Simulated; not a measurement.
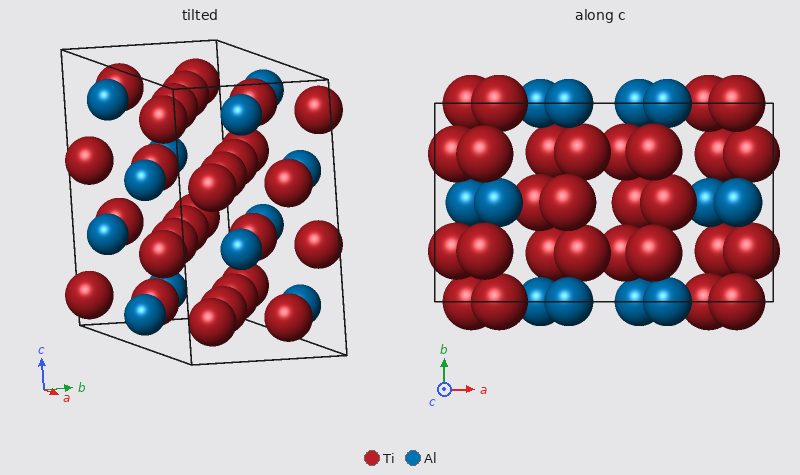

We look at a spheres-only model of the crystal slightly off an axis and along the c axis. Thin lines show the conventional unit cell, with boundary atoms drawn in all their periodic places.

State composition, symmetry and coordination.

- The solid is Ti3Al.
- The lattice is base-centred monoclinic and the space group C2/m (No. 12).
- It has 32 atoms to the cell (24 Ti, 8 Al).
- Al takes two kinds of site: 4i with twelve Ti in an anticuboctahedral arrangement; 4i with eleven Ti and one Al in a cuboctahedral arrangement.

The model was built from a structure as deposited in the Crystallography Open Database. The cell was then strained or its atoms displaced on purpose. It went into a calculation with the program.

Cost: the PBE single point behind this (16 atoms in its input) took 57 s of wall time on 2 threads of Arm Neoverse V2, with a peak memory of 1.5 GiB. The host was shared, so the time is rough. The program was a development build.
